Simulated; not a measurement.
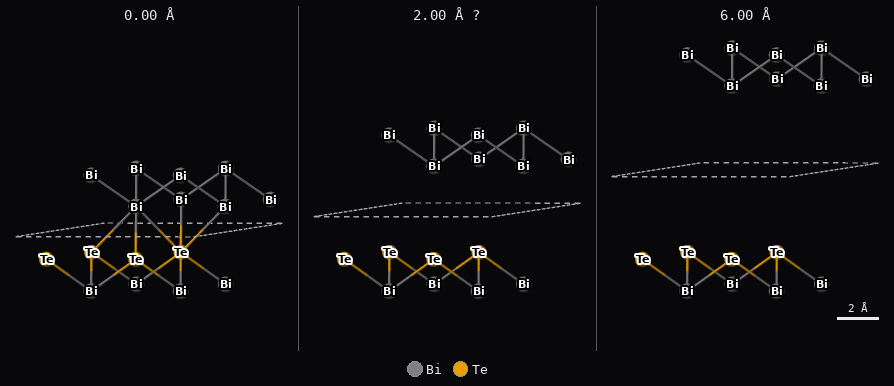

A scan of a crystal of Bi$_{4}$Te$_{3}$ (R-3m): the crystal is pulled apart rigidly along the normal of the (0 0 1) plane of the conventional cell, at a cut between a plane of Te below and one of Bi above, 2.41 Å apart. One cut stands in each cell, which starts 13.8 Å high; nothing is relaxed, and the dashed outline marks the cut. The picture is a ball-and-stick view of the layers on both sides of the cut, seen from the side, nearly along the cut plane.

All numbers below come from an electronic-structure code, DFT PBEsol, scalar-relativistic, plane waves, PAW. Settings: plane-wave cutoff 420 eV; k-point mesh 9 × 9 × 3; occupations gaussian; smearing width 0.03 eV; no spin polarisation. Energies (free energies at the smearing named) are counted from the relaxed crystal.

```json
{"opening (Å)": "0.00", "ΔE per area (J/m²)": "0.000"}
{"opening (Å)": "0.50", "ΔE per area (J/m²)": "0.071"}
{"opening (Å)": "1.00", "ΔE per area (J/m²)": "0.176"}
{"opening (Å)": "2.00", "ΔE per area (J/m²)": "?"}
{"opening (Å)": "3.00", "ΔE per area (J/m²)": "0.330"}
{"opening (Å)": "6.00", "ΔE per area (J/m²)": "0.339"}
```

### One row is withheld. What is its energy?

A straight line between the two neighbours gives 0.253 J/m². A cubic through the four nearest rows (0.50, 1.00, 3.00, 6.00) gives, with Lagrange weights, (−0.5818)(0.071) + (1.2000)(0.176) + (0.4000)(0.330) + (−0.0182)(0.339) = 0.296 J/m². The calculation gives 0.298 J/m², so the cubic is 0.002 J/m² too low and the straight line 0.045 J/m² too low, as the curve bends downwards here.

The whole profile:

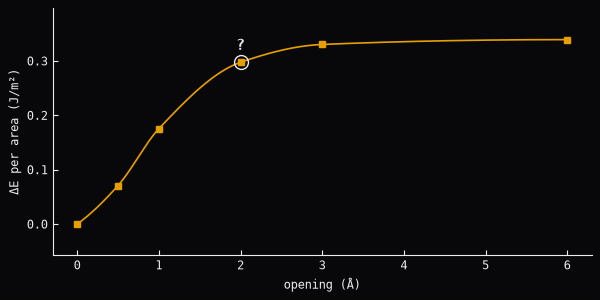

Run times: 6 of the runs behind this (PBEsol single point; inputs of 7 atoms) needed 20 to 52 s of wall time each (median 39 s), on 2 threads of Intel Xeon 6975P-C (Granite Rapids). Launch command: `dft run input.yaml --threads 2 --pin off --max-ram 5120MiB --backend cpu --events-out ev --progress --plain --runs-dir out`. The hosts were shared, and the program was a development build.
